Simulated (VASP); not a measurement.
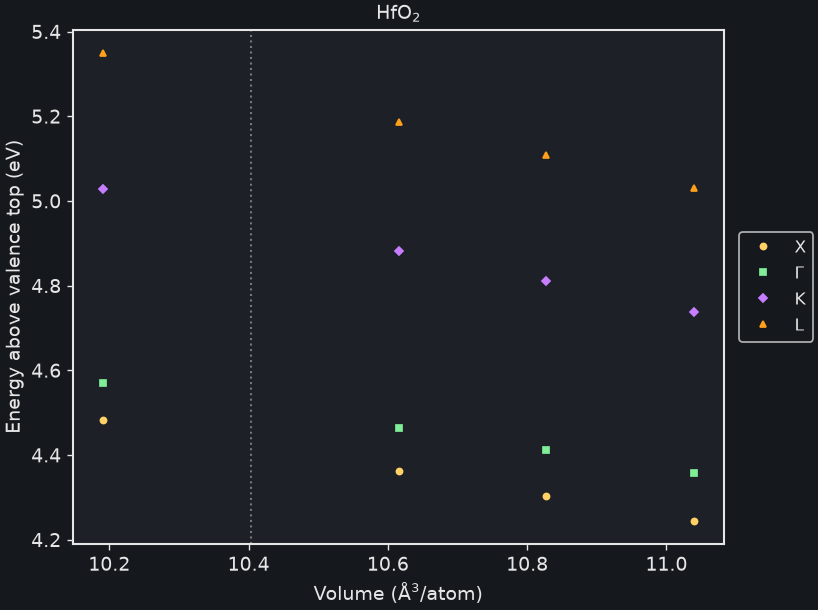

Lowest conduction level at each named k point, counted from the valence-band top at X. One run is left out (dotted line).

System: fluorite-type HfO2, space group Fm-3m (No. 225), 3 atoms in the primitive cell. The cell is scaled uniformly. Method: r2SCAN, VASP PAW PBE potentials, release 64 (Hf_pv, O), no spin polarisation, no spin-orbit coupling, 8×8×8 k mesh, 520 eV cutoff (VASP 6.6.1).

```
       volume  X (eV)  Γ (eV)  K (eV)  L (eV)
10.19 Å³/atom    4.48    4.57    5.03    5.35
10.62 Å³/atom    4.36    4.46    4.88    5.19
10.83 Å³/atom    4.30    4.41    4.81    5.11
11.04 Å³/atom    4.25    4.36    4.74    5.03
```

> Fill in the row for 10.40 Å³/atom.

Fits through the other points against the logarithm of the volume give 4.42 eV at X, 4.52 eV at Γ, 4.95 eV at K and 5.27 eV at L (straight lines). The run itself gives 4.42, 4.52, 4.95 and 5.27 eV, within 0.01 eV of the estimates.

> What are the deformation potentials dE/d ln V?

Straight lines against ln V have slopes of −3.0 eV at X, −2.7 eV at Γ, −3.6 eV at K and −4.0 eV at L.

The PAW data sets were made with another functional. Spin-orbit coupling is left out, which matters for Hf. LDA, GGA and most meta-GGA functionals understate gaps. The usual form of HfO2 is monoclinic (baddeleyite).

Timing: 5 timed runs behind this (r2SCAN equation of state; inputs of 3 atoms) took 76 to 79 s of wall time each (median 77 s), on one MPI rank of Intel Xeon Platinum 8259CL (Skylake/Cascade Lake). Launch command: `mpirun -np 1 vasp_std > vasp.out`. The hosts were shared with other jobs.
